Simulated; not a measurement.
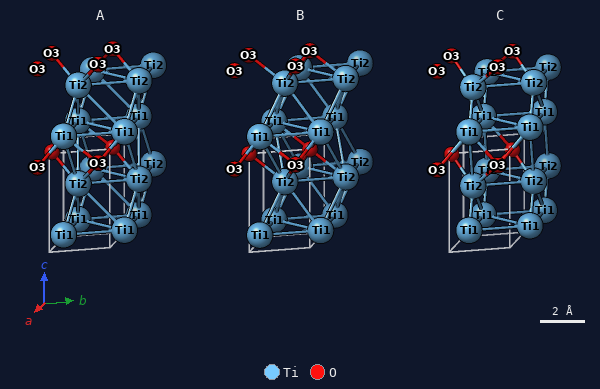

3 geometries from one relaxation of solid Ti2O (set up in P1), in shuffled order. The picture is a ball-and-stick view of the cell of the calculation, repeated 2 × 2 × 2 with one cell outlined, seen slightly off an axis.

Case: all atoms moved at random, sigma 0.25 Å for each component; relaxed back.

All numbers below come from DFT PBEsol, scalar-relativistic, plane waves, PAW. (plane-wave cutoff 420 eV; k-point mesh 12 × 12 × 8; occupations gaussian; smearing width 0.15 eV; no spin polarisation; atoms relaxed in a fixed cell; force threshold 0.01 eV/Å; at most 80 steps)

Put them in the order of the run, from the start to the converged end.

C, A, B. They are steps 0, 2, 6, at +695 meV per atom, +202 meV per atom relative to the last. The largest move is that of Ti2, 0.63 Å roughly along [−1 3 0]. Largest moves by element: Ti 0.63 Å, O 0.30 Å. The cell stays as it was. Near-neighbour distances that change, for instance: Ti1–Ti2 3.190 → 4.081 Å, Ti1–Ti2 (another image) 3.876 → 3.011 Å, Ti2–O3 2.856 → 2.109 Å, Ti1–Ti2 (another image) 2.127 → 2.817 Å. New near contacts form: Ti2–O3 (2.86 → 2.11 Å). Among the angles between lasting bonds that change: Ti1–O3–Ti2 122.3° → 91.1°, Ti1–O3–Ti2 154.2° → 180.0°, Ti1–O3–Ti2 161.5° → 180.0°. The space group (tolerance 0.01 Å) goes from P1 (No. 1) to P-3m1 (No. 164). After 6 geometry steps the energy has fallen by 695 meV per atom. The largest force component goes from 3.5 to 0.00037 eV/Å. Cost: 4.9 min on 1 thread of Arm Neoverse V1, with other jobs on the host, peak memory 0.69 GiB.
